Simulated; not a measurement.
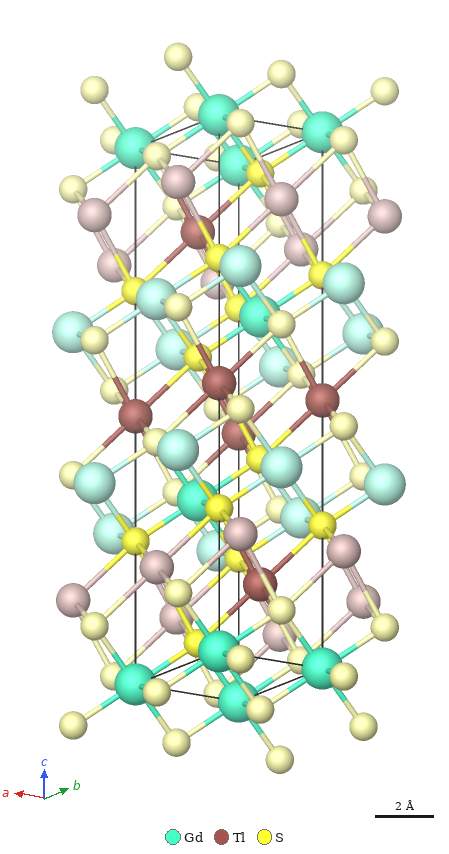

This ball-and-stick model is shown from a general direction. The edges of the conventional unit cell are marked. Atoms just outside the outline that bond to atoms inside are added, in fainter colours.

Summary of the structure:

Its composition is GdTlS2. Its lattice is rhombohedral (trigonal R), its space group R-3m (No. 166). Type of structure: α-NaFeO₂ type. The cell comprises 3 formula units: 3 Gd, 3 Tl, 6 S. Around each Gd lie six S in an octahedral arrangement at about 2.6 Å. The Tl atoms are each bonded to six S in a distorted octahedral arrangement at about 3.0 Å. The S atoms are each bonded to three Gd and three Tl in a distorted octahedral arrangement (about 2.6 Å to Gd, 3.0 Å to Tl). The bonds build a three-dimensional framework.

It goes back to a structure listed in the Materials Project. The cell was then strained or its atoms displaced on purpose. The program was used for an electronic-structure calculation on it.

At this level of theory the cell isn't at rest (compressed, at 15 GPa and force components up to 1.1 eV/Å), so its distances can differ from those at equilibrium, the more so the softer the solid.

Cost: the run behind this (4 atoms in its input) took 4 min on 2 threads of Arm Neoverse V1, with a peak memory of 0.93 GiB. The command was `dft run input.yaml --threads 2 --pin off --max-ram 6144MiB --backend cpu --events-out ev --progress --plain --runs-dir out`. The host was shared, so the time is rough. The program was a development build.
